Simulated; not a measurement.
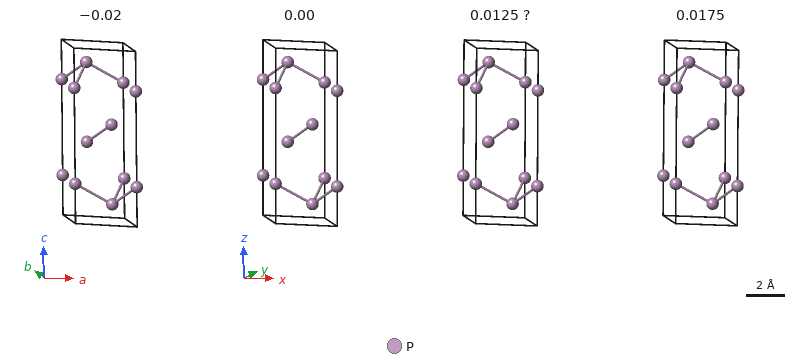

Energy scan for crystalline P (R-3m), in which the cell is strained in shear in the xz plane, with the atoms kept at their fractional coordinates. x, y and z are the Cartesian axes of the input. A ball-and-stick model of the conventional cell (3 times the calculation's cell), repeated 1 × 1 × 1 with one cell outlined, seen slightly off an axis. Lengths and directions refer to the drawn axes.

Method: DFT PBEsol+D3(BJ), scalar-relativistic, plane waves, PAW. Settings: plane-wave cutoff 420 eV; k-point mesh 18 × 18 × 18; occupations gaussian; smearing width 0.15 eV; no spin polarisation. Energies (free energies at the smearing named) are counted from the cell as listed in its source, which wasn't relaxed.

| engineering shear strain | E − E(ref) (meV/atom) |
| --- | --- |
| −0.0200 | 1.74 |
| −0.0100 | 0.43 |
| 0.0000 | 0.00 |
| 0.0025 | 0.03 |
| 0.0050 | 0.11 |
| 0.0075 | 0.24 |
| 0.0125 | ? |
| 0.0150 | 0.98 |
| 0.0175 | 1.33 |

One row is withheld. What is its energy?

Answer. A straight line between the two neighbours gives 0.73 meV/atom. A cubic through the four nearest rows (0.0050, 0.0075, 0.0150, 0.0175) gives, with Lagrange weights, (−0.2000)(0.11) + (0.5000)(0.24) + (1.0000)(0.98) + (−0.3000)(1.33) = 0.68 meV/atom. The calculation gives 0.68 meV/atom, so the cubic is right to the digits shown and the straight line 0.05 meV/atom too high, as the curve bends upwards here.

The whole profile:

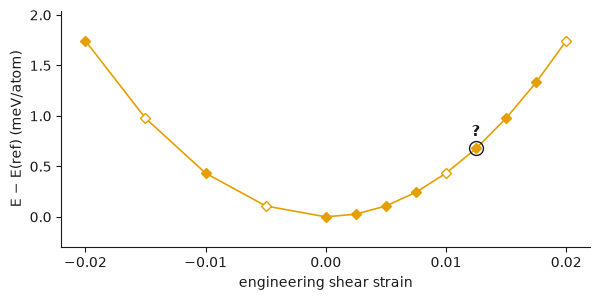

Time and hardware: 9 of the runs behind this (PBEsol+D3(BJ) single point; inputs of 2 atoms) took 3.1 to 23 s of wall time each (median 16 s), on one thread of AMD EPYC 9R45 (Zen 5). Launch command: `dft run input.yaml --threads 1 --pin off --max-ram 2560MiB --backend cpu --events-out ev --progress --plain --runs-dir out`. The hosts were shared, and the program was a development build.
